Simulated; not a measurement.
Take the following structure.

```
Ta N
1.0
     3.10114    0.00000    0.00000
    -1.55057    2.68567    0.00000
     0.00000    0.00000   11.26378
Ta N
4 2
Direct
  0.33333 0.66667 0.67273
  0.33333 0.66667 0.10615
  0.66667 0.33333 0.32727
  0.66667 0.33333 0.89385
  0.00000 0.00000 0.21671
  0.00000 0.00000 0.78329
```

Question: What does this file describe?

Answer: Chemical formula Ta2N. Space group P-3m1 (No. 164), lattice primitive hexagonal. Cell content 4 Ta, 2 N; Z = 2.

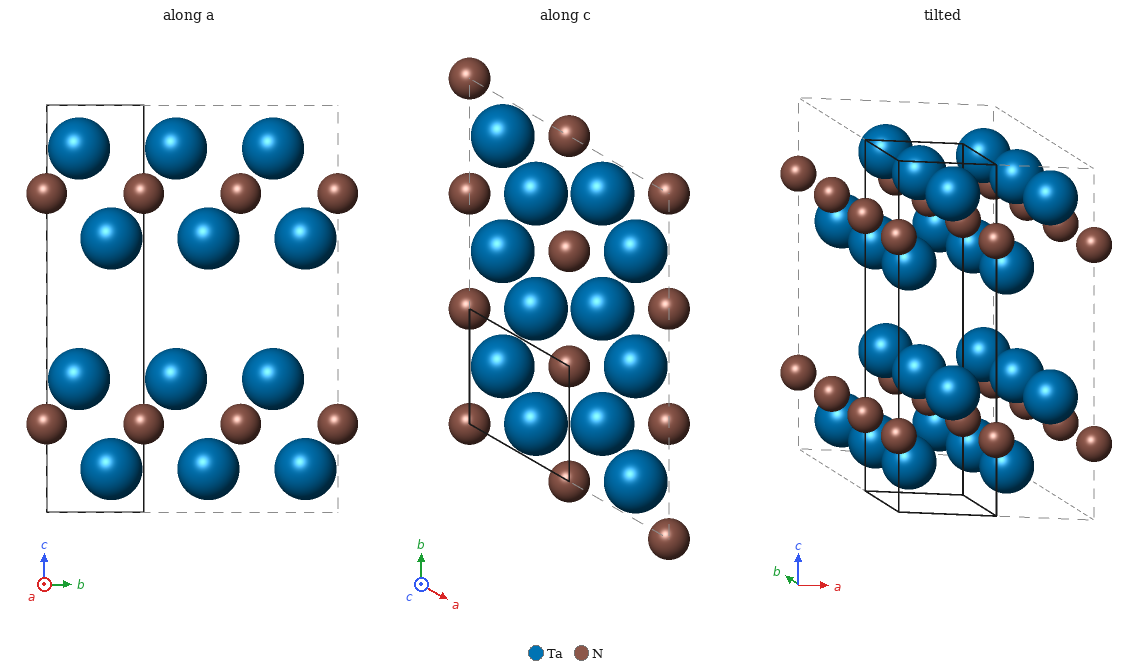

Spheres-only model, viewed along the a axis, along the c axis and slightly off an axis. A 2×3×1 array of cells is drawn; the conventional unit cell has the solid edges.

Starting structure: a structure listed in the Materials Project. The crystal was then opened or pressed together across a cut. It was run through an electronic-structure code as a DFT input.

At this level of theory the run's own cell isn't at rest (stretched, at -7 GPa and forces up to 0.8 eV/Å), so its distances can differ from those at equilibrium, the more so the softer the solid.

Timing: the PBE single point behind this (6 atoms in its input) took 26 s of wall time on 2 threads of Intel Xeon at 2.5 GHz (Skylake/Cascade Lake), with a peak memory of 0.65 GiB. The host was shared with other jobs. The program was a development build.
